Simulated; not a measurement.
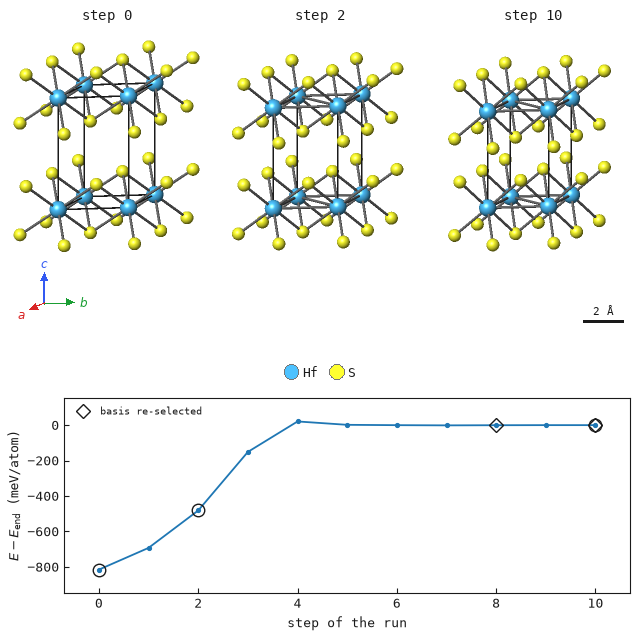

Frames of a relaxation of crystalline HfS$_{2}$ (set up in P-3m1), marked on the history of the run. The picture is a ball-and-stick view of the cell of the calculation, seen slightly off an axis.

Case: relaxed at 50 GPa.

The calculation used DFT PBE+D3(BJ), scalar-relativistic, plane waves, PAW. Set-up: plane-wave cutoff 420 eV; k-point mesh 12 × 12 × 6; occupations fixed; target pressure 50 GPa; no spin polarisation; cell and atoms relaxed; force threshold 0.001 eV/Å; at most 60 steps.

> What happens along the run?

After 8 accepted moves (10 points after the start) the energy has risen by 815 meV per atom. With the target pressure of 50 GPa, the enthalpy E + pV changes by −1563 meV per atom. Largest force component: 0.00089 eV/Å at the start, under 0.0001 eV/Å at the end. Pressure: 0.00 GPa at the start and 50.00 GPa at the end. At 2 points the geometry stayed and the basis and grid were re-selected for the new cell (energy shift of 0.8 meV per atom at most each time). The largest moves relative to the cell, 0.30 Å, are those of S atoms. Hf stays in place. The drawn cell changes as follows: a = b 3.606 → 3.123 Å (−13.4 %), c 5.769 → 4.983 Å (−13.6 %); the volume changes by −35.2 %. Near-neighbour distances that change, for instance: S–S 3.534 → 2.595 Å, Hf–Hf 3.606 → 3.123 Å, Hf–S 2.541 → 2.383 Å. Among the angles between lasting bonds that change: S–Hf–S 90.4° → 81.9°, Hf–S–Hf 90.4° → 81.9°, S–Hf–S 89.6° → 98.1°. The space group stays P-3m1 (No. 164). The run took 30 s on 1 thread of AMD EPYC 9R45 96-Core Processor (Zen 5) (shared host), peak memory 0.47 GiB. Energy changes below include the shifts from bases selected anew. From step 0 to 2: S atoms move most (0.14 Å), volume −24.2 %, energy +334 meV per atom. From step 2 to 10: S atoms move most (0.17 Å), volume −14.5 %, energy +482 meV per atom.
